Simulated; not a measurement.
System: Ga15SiAs16 (cell with a defect).

```yaml
crystal:
  lattice:
    - [-5.74538, -5.74538, 5.74538]
    - [5.74538, -5.74538, -5.74538]
    - [5.74538, 5.74538, 5.74538]
  atoms:
    - { symbol: Si, position: [0.25000, 0.50000, 0.25000] }
    - { symbol: Ga, position: [0.99817, 0.50000, 0.49748] }
    - { symbol: Ga, position: [0.49748, 0.24817, 0.25000] }
    - { symbol: Ga, position: [0.25000, 0.24817, 0.49748] }
    - { symbol: Ga, position: [0.00252, 0.25252, 0.75069] }
    - { symbol: Ga, position: [0.75000, 0.50000, 0.75000] }
    - { symbol: Ga, position: [0.49748, 0.50000, 0.99817] }
    - { symbol: Ga, position: [0.99817, 0.74748, 0.25000] }
    - { symbol: Ga, position: [0.75000, 0.00000, 0.25000] }
    - { symbol: Ga, position: [0.50183, 0.99931, 0.50183] }
    - { symbol: Ga, position: [0.25000, 0.00000, 0.75000] }
    - { symbol: Ga, position: [0.00252, 0.00069, 0.00252] }
    - { symbol: Ga, position: [0.75069, 0.25252, 0.00252] }
    - { symbol: Ga, position: [0.74931, 0.75183, 0.50183] }
    - { symbol: Ga, position: [0.50183, 0.75183, 0.74931] }
    - { symbol: Ga, position: [0.25000, 0.74748, 0.99817] }
    - { symbol: As, position: [0.25000, 0.74442, 0.25000] }
    - { symbol: As, position: [0.99859, 0.74982, 0.49982] }
    - { symbol: As, position: [0.49442, 0.50000, 0.25000] }
    - { symbol: As, position: [0.25000, 0.50000, 0.49442] }
    - { symbol: As, position: [0.00018, 0.50000, 0.74877] }
    - { symbol: As, position: [0.75123, 0.75141, 0.75123] }
    - { symbol: As, position: [0.49982, 0.74982, 0.99859] }
    - { symbol: As, position: [0.00018, 0.99877, 0.25000] }
    - { symbol: As, position: [0.74877, 0.25018, 0.25000] }
    - { symbol: As, position: [0.49982, 0.24859, 0.49982] }
    - { symbol: As, position: [0.25000, 0.25018, 0.74877] }
    - { symbol: As, position: [0.00558, 0.25558, 0.00558] }
    - { symbol: As, position: [0.74877, 0.50000, 0.00018] }
    - { symbol: As, position: [0.75123, 0.00123, 0.50141] }
    - { symbol: As, position: [0.50141, 0.00123, 0.75123] }
    - { symbol: As, position: [0.25000, 0.99877, 0.00018] }
```

The program warned that a starting moment wasn't kept; spin-polarised, but the moments vanished.

Method: DFT PBE, scalar-relativistic, plane waves, PAW.

> Predict the valence pseudo-density and electron localisation function between the atoms.

Si–As (2.43 Å): ρ is about 0.54 e/Å³ halfway; the ELF peaks at about 0.90 between the atoms.
Ga–As (2.49 Å): ρ is about 0.47 e/Å³ halfway, with its minimum of 0.41 e/Å³ about 1.1 Å from Ga; the ELF peaks at about 0.80 between the atoms.

> Does the calculation give a band gap?

It has no gap at the Fermi level at this level of theory.

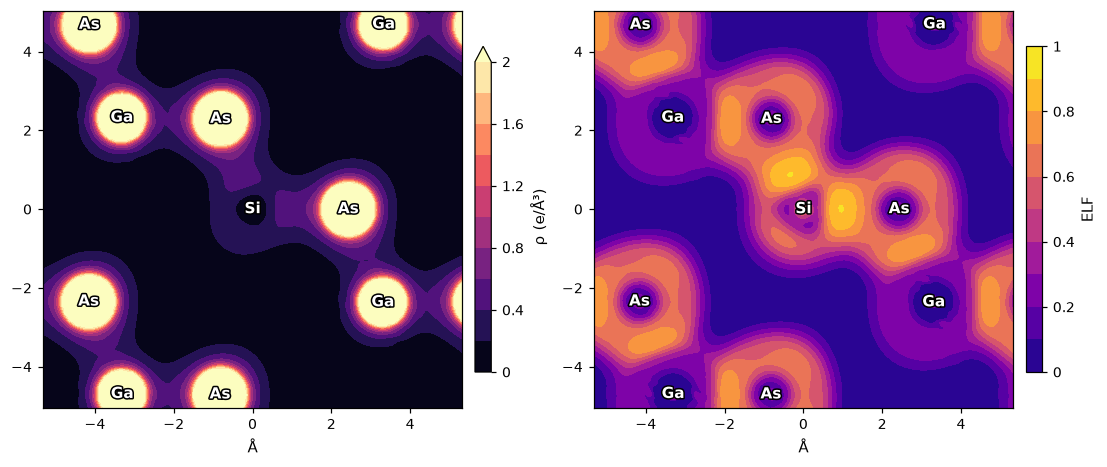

Computed valence pseudo-density and electron localisation function on the (001) plane of the calculation cell, in this order. 

Core electrons are frozen (PAW), and the valence fields are smoothed inside the atomic spheres.

Cost: the PBE relaxation behind this (32 atoms in its input) needed 88 s on 8 threads of Intel Xeon Platinum 8488C (Sapphire Rapids), with a peak memory of 4 GiB. The command was `dft run input.yaml --threads 8 --pin off --max-ram 22528MiB --backend cpu --events-out ev --progress --plain --runs-dir out`. The host was shared, so the time is rough. The program was a development build.
